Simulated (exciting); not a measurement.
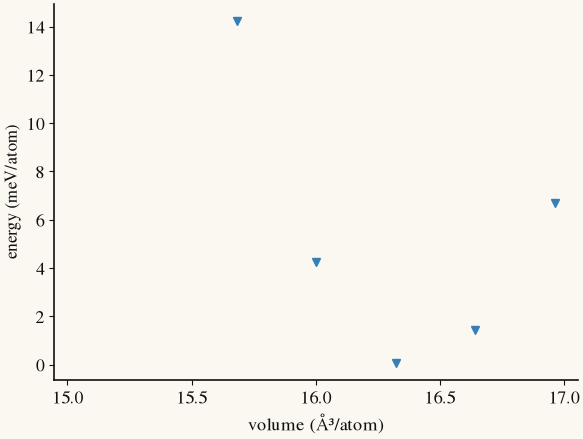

The figure shows the energy against volume for AgPd, space group R-3m (No. 166).

Cell as given: a = 4.913 Å, b = 4.913 Å, c = 4.913 Å, α = 33.40°, β = 33.40°, γ = 33.40°; 2 atoms.

Method: all-electron LAPW DFT, no spin polarisation; energies at scaled volumes of the given cell, shape and fractions fixed, counted from the fit's minimum, third-order Birch-Murnaghan fit (exciting sodium). Level: PBE.

k mesh 11×11×11; occupations Fermi–Dirac; smearing width 0.05 eV; potentials all electron LAPW+lo, shipped species files; program settings rgkmax 9.

The points at volume 15.04 Å³/atom and 15.36 Å³/atom are left out of the plot. What values does the calculation give there?

```tsv
volume (Å³/atom)	energy (meV/atom)
15.04	55.35
15.36	31.07
```

Note: the atomic fractions, and in a volume scan the shape, are frozen while scaling, which makes layered, chain and framework solids too stiff.

Run times: 7 of the runs behind this (PBE equation of state; inputs of 2 atoms) needed 3.6 to 4.1 min of wall time each (median 3.9 min), on one thread of Arm Neoverse V2. Launch command: `OMP_NUM_THREADS=1 exciting_smp`. The hosts were shared, so the times are rough.
